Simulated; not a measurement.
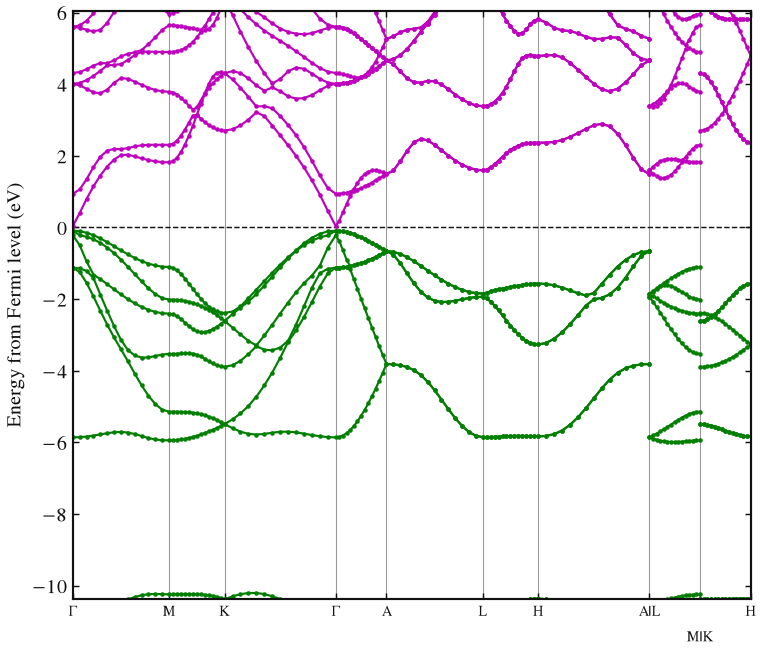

Band structure. Energies are counted from the Fermi level.

Question: Which system does the plot belong to?
A. rutile TiO₂, space group P4_2/mnm (No. 136), 6 atoms in the cell (a = 4.600 Å, c = 2.959 Å (tetragonal axes)); r2SCAN
B. fluorite-type CaF₂, space group Fm-3m, 3 atoms in the primitive cell (cubic a = 5.462 Å); r2SCAN50
C. wurtzite InAs, space group P6_3mc, 4 atoms in the cell (a = 4.311 Å, c = 7.089 Å (hexagonal axes)); r2SCAN

Answer: C. The bands leave a gap. The gap along this path is 0.13 eV and direct: both edges lie at Γ. Two bands meet at the valence-band top at Γ: it is doubly degenerate (spin aside). The next level lies only 0.13 eV lower. The top valence band spans 2.4 eV and the lowest conduction band 3.2 eV. A hexagonal (primitive) lattice: the path Γ–M–K–Γ–A–L–H–A|L–M|K–H runs through the special points of its Brillouin zone.

Level of theory: r2SCAN, built-in PAW, no spin polarisation, no spin-orbit coupling, 7×7×4 k mesh, 500 eV cutoff.

Spin-orbit coupling is left out, which matters for In and As. The PAW data sets were made with another functional. LDA, GGA and most meta-GGA functionals understate gaps. The usual form of InAs is zincblende.

Wall times: r2SCAN band structure (2 runs, 4 to 6 atoms), 16 to 36 s each; r2SCAN50 band structure (3 atoms), 71 s. They ran on 2 threads of Arm Neoverse V1. The times give a sense of scale, and aren't a controlled comparison. The hosts were shared with other jobs. The program was a development build.
